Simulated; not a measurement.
System: a (100) slab cut from Al (Fm-3m), 36 atoms in the cell, the slab at its places in the relaxed adsorbed structure; a = 8.45 Å, b = 8.45 Å, c = 26.63 Å, α = 90.00°, β = 90.00°, γ = 90.00°.

Computed with an electronic-structure code: DFT PBE+D3(BJ), scalar-relativistic, plane waves, PAW, no spin polarisation, 3×3×1 k mesh.

What does the potential across the slab give for the work function?

The work function is 4.38 eV on the top face and 4.42 eV on the bottom face. The two vacuum levels nearly agree, so the slab has next to no dipole along its normal. The outermost atoms are 6.4 Å apart, which leaves 20.2 Å of vacuum in a cell 26.6 Å high.

The atoms aren't at rest in this cell (largest force 0.6 eV/Å), so the relaxed material can differ.

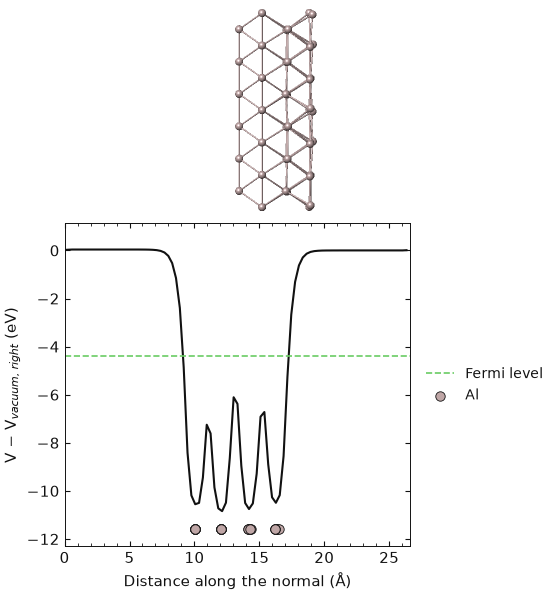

Plane-averaged electrostatic potential energy of an electron across the slab; circles at the bottom mark the heights of the atoms. The structure is drawn too.

The PBE+D3(BJ) single point behind this (36 atoms in its input) took 23 s (wall time) on 4 threads of Intel Xeon Platinum 8375C (Ice Lake), with a peak memory of 3.4 GiB. The host was shared, so the time is rough. The program was a development build.
